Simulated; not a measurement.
System: LiNbO₃, space group R-3c (No. 167).

Starting cell:
```yaml
crystal:
  lattice:
    - [2.61156, 1.50778, 4.59827]
    - [-2.61156, 1.50778, 4.59827]
    - [0.00000, -3.01557, 4.59827]
  atoms:
    - { symbol: Li, position: [0.25000, 0.25000, 0.25000] }
    - { symbol: Li, position: [0.75000, 0.75000, 0.75000] }
    - { symbol: Nb, position: [0.00000, 0.00000, 0.00000] }
    - { symbol: Nb, position: [0.50000, 0.50000, 0.50000] }
    - { symbol: O, position: [0.13038, 0.36962, 0.75000] }
    - { symbol: O, position: [0.75000, 0.13038, 0.36962] }
    - { symbol: O, position: [0.36962, 0.75000, 0.13038] }
    - { symbol: O, position: [0.86962, 0.63038, 0.25000] }
    - { symbol: O, position: [0.25000, 0.86962, 0.63038] }
    - { symbol: O, position: [0.63038, 0.25000, 0.86962] }
```

Displacement pattern for amplitude 1 (x, y, z for each atom, in the order of the cell):
| atom | x | y | z |
| --- | --- | --- | --- |
| Li1 | −0.01 | −0.01 | 0.00 |
| Li2 | −0.01 | −0.01 | 0.00 |
| Nb3 | −0.09 | 0.06 | 0.00 |
| Nb4 | 0.01 | −0.11 | 0.00 |
| O5 | 0.68 | −0.29 | −0.40 |
| O6 | −0.51 | −0.29 | 0.81 |
| O7 | 0.09 | 0.74 | −0.40 |
| O8 | 0.68 | −0.29 | −0.40 |
| O9 | −0.51 | −0.29 | 0.81 |
| O10 | 0.09 | 0.74 | −0.40 |

How it was computed, with an electronic-structure code: a normal mode of the cell frozen into a crystal at growing amplitude, by plane-wave density functional theory with PAW datasets, free energies less that of the undisturbed cell, pressure positive in compression; scalar-relativistic. Level: PBE, no spin polarisation.

- wave cutoff: 420 eV
- k mesh: 6×6×6
- occupations: Gaussian
- smearing width: 0.05 eV
- k shift: (0, 0, 0) (mesh steps)
- start: relaxed

The points at mode amplitude −0.15, −0.05, 0.1 and 0.2 follow from computed ones by symmetry.

Describe the result: the energy change, force along the mode and pressure against mode amplitude. The mode amplitude takes the values −0.200, −0.150, −0.100, −0.050, 0.000, 0.025, 0.050, 0.075, 0.100, 0.125, 0.150, 0.175, 0.200 Å.

The energy rises on both sides of the starting structure, which is therefore the lowest of these points. The energy change is 1550.3 meV/cell at mode amplitude −0.200 Å and 1550.3 meV/cell at 0.200 Å; the lowest computed point is at mode amplitude 0.000 Å (0.0 meV/cell), in a single well. The force along the mode falls from 16.7 eV/Å at mode amplitude −0.200 Å to −16.7 eV/Å at 0.200 Å, and changes sign near 0.000 Å. The pressure goes from 7.901 GPa at mode amplitude −0.200 Å to 7.901 GPa at 0.200 Å, not monotonically, with a low of −0.012 GPa at 0.000 Å.

| mode amplitude, largest move (Å) | energy change (meV/cell) | force along the mode (eV/Å) | pressure (GPa) |
| --- | --- | --- | --- |
| −0.200 | 1550.3 | 16.7 | 7.901 |
| −0.150 | 843.6 | 11.7 | 4.408 |
| −0.100 | 365.8 | 7.5 | 1.942 |
| −0.050 | 90.1 | 3.6 | 0.475 |
| 0.000 | 0.0 | 0.0 | −0.012 |
| 0.025 | 22.4 | −1.8 | 0.110 |
| 0.050 | 90.1 | −3.6 | 0.475 |
| 0.075 | 203.9 | −5.5 | 1.085 |
| 0.100 | 365.8 | −7.5 | 1.942 |
| 0.125 | 578.0 | −9.5 | 3.049 |
| 0.150 | 843.6 | −11.7 | 4.408 |
| 0.175 | 1166.3 | −14.1 | 6.023 |
| 0.200 | 1550.3 | −16.7 | 7.901 |

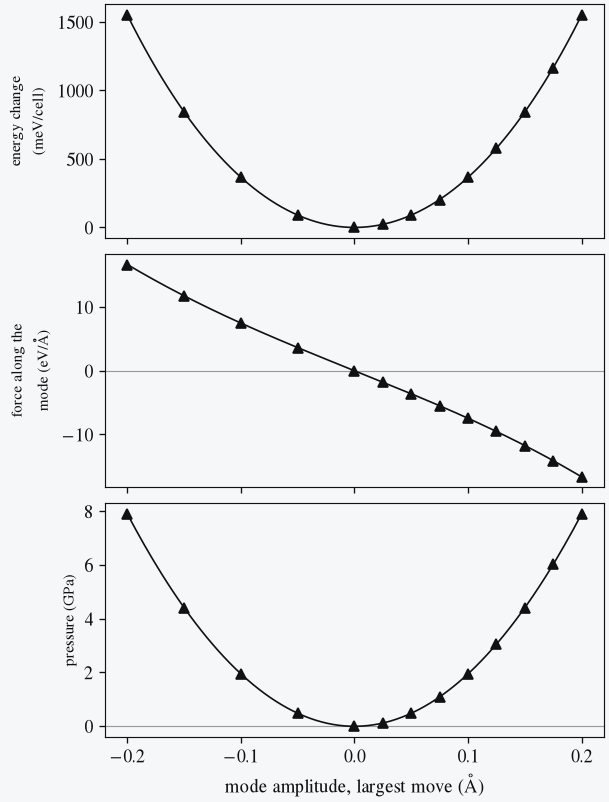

Run times: 9 of the runs behind this (PBE single point; inputs of 10 atoms) took 3.9 to 15 s of wall time each (median 13 s), on 2 threads of AMD EPYC 7R43 (Zen 3). Launch command: `dft run input.yaml --threads 2 --pin off --max-ram 5120MiB --backend cpu --events-out ev --progress --plain --runs-dir out`. The hosts were shared, so the times are rough. The program was a development build.
